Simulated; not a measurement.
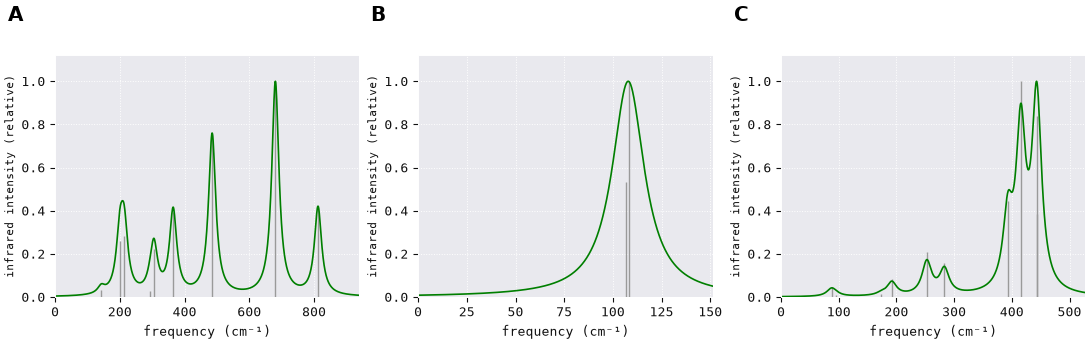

Each panel shows the infrared spectrum of the zone-centre phonons for one of these solids: AgI, P6_3mc (No. 186), 33.6 Å³/atom; Al₂CdS₄, I-4 (No. 82), 22.1 Å³/atom; Nb₂O₅, C2/m (No. 12), 13.9 Å³/atom.

How it was computed, with an electronic-structure code: perturbation theory at the zone centre of a relaxed insulator, optical modes (intensities summed over a level), dielectric tensors and Born charges, a negative frequency is imaginary, spin-unpolarised plane waves. Level: PBEsol.

Which panel belongs to which solid?

Answer. A is Nb₂O₅ (strongest line at 680.4, highest clear line at 812.1 cm⁻¹); B is AgI (strongest line at 108.4, highest clear line at 108.4 cm⁻¹); C is Al₂CdS₄ (strongest line at 415.6, highest clear line at 444.1 cm⁻¹).

For AgI, limits of the calculation: response not fully shown to be converged on the k mesh.

Run times: 3 timed runs behind this (PBEsol phonon) took 2.6 to 9.7 min of wall time each, on 2 threads of AMD EPYC 7R13 (Zen 3). The hosts were shared, and the program was a development build.
